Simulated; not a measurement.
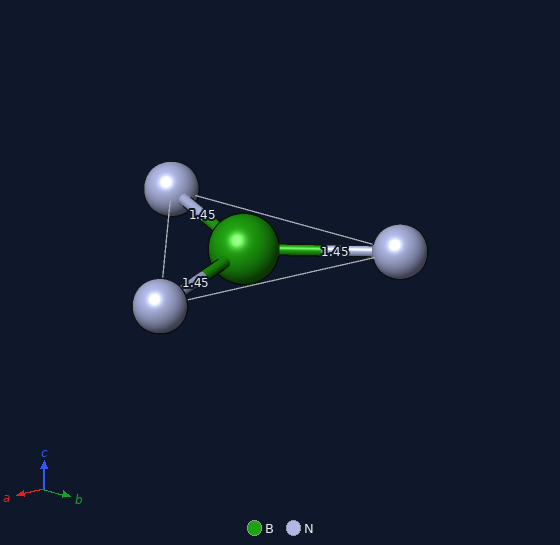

Coordination of B2 (1c) in BN (P-6m2); bond lengths in Å. Continuous shape measures are computed against ideal polyhedra (0 is ideal; above about 3 the distortion is strong). Origin: the geometry relaxed with DFT, PAW plane waves, pbe, spin-orbit.

What geometry does the central atom have?

BN3: an essentially ideal trigonal plane (coordination number 3, S = 0.00; next best trigonal pyramid, S = 3.0).

The run behind this took 2.6 min of wall time on 2 threads of Intel Xeon Platinum 8259CL (Skylake/Cascade Lake). Shared host; development build.
